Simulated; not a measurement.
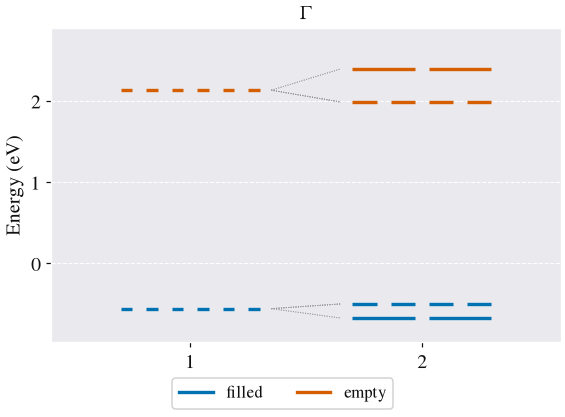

Levels at Γ, each bar one state with spin counted. Zero is the valence top without spin-orbit coupling, and the two sets are aligned on the mean of the six top valence states at Γ.

System: cubic perovskite-type KTaO3, space group Pm-3m, 5 atoms in the cell; cubic a = 3.988 Å. Run without spin-orbit coupling: LDA, built-in PAW, 7×7×7 k mesh, 420 eV cutoff, Fermi-Dirac smearing of 0.05 eV. Run with it: LDA, built-in PAW, 5×5×5 k mesh, 420 eV cutoff, Fermi-Dirac smearing of 0.05 eV. Neither carries moments.

> Which column includes spin-orbit coupling?

Column 2: it splits levels that are degenerate in column 1.

> How does spin-orbit coupling split the valence top at Γ?

The threefold valence top at Γ (six states with spin) splits into a fourfold level on top and a twofold one 0.17 eV below it, the split-off level.

> What happens to the direct gaps?

The vertical gap goes from 2.69 to 2.48 eV at Γ. The lowest empty level at Γ is threefold itself and splits by 0.41 eV.

The PAW data sets were made with another functional. LDA, GGA and most meta-GGA functionals understate gaps.

Wall times with 5 atoms in the input: LDA single point, 1.2 s on 2 threads of Arm Neoverse V1; LDA band structure with spin-orbit coupling, 43 s on 2 threads of Intel Xeon at 2.5 GHz (Skylake/Cascade Lake). This isn't a like-for-like benchmark. The hosts were shared with other jobs. The program was a development build.
